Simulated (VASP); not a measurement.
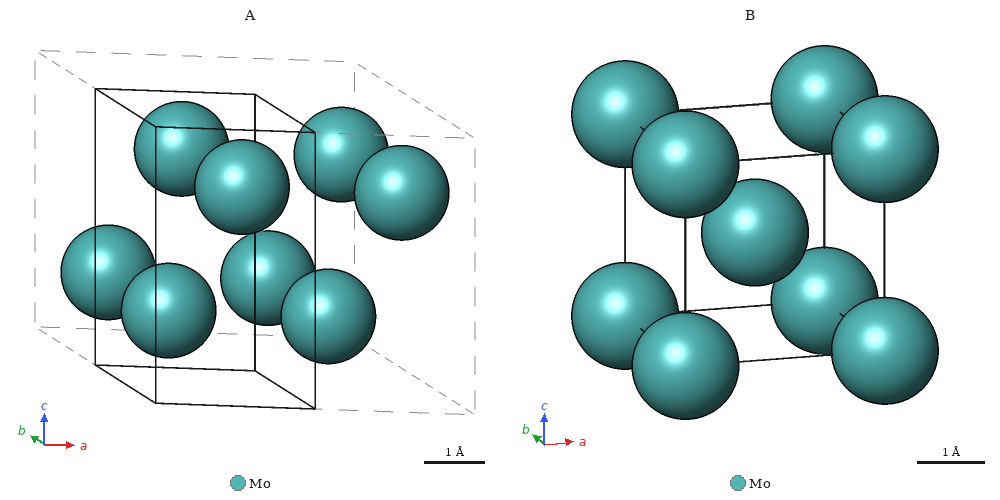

Two structures of Mo, each relaxed (cell and atoms) at zero pressure; conventional cells in solid outline, small ones repeated, each panel with its own scale. Alike in all runs: VASP 6.6.1; functional PBEsol; VASP's PAW PBE potentials, release 64 (Mo_sv); cutoff 300 eV; occupations gaussian, width 0.1 eV; no spin polarisation; no spin-orbit coupling.

Question: Name the structure in each panel.

Answer: A: hexagonal close-packed (Mg type), P6₃/mmc; B: body-centred cubic (W type), Im-3m.

Question: Rank them by energy, lowest first.

Answer: B, then A (+450 meV/atom), static energies at zero smearing.

Question: Collect the results in a table.

Answer:
| panel | space group | E − E(lowest) (meV/atom) | volume (Å³/atom) |
| --- | --- | --- | --- |
| B | Im-3m | 0 | 15.3 |
| A | P6₃/mmc | 450 | 15.6 |

The starts are database entries or structure types tried for this composition, and the most stable form need not be among them.

Cost: of two timed runs behind this (PBEsol cell relaxation), the shorter took 33 s of wall time and the longer 3 min, on one MPI rank of Intel Xeon 6975P-C (Granite Rapids) or Intel Xeon Platinum 8488C (Sapphire Rapids). Launch command: `mpirun -np 1 vasp_std > vasp.out`. The hosts were shared with other jobs, which can slow a run.
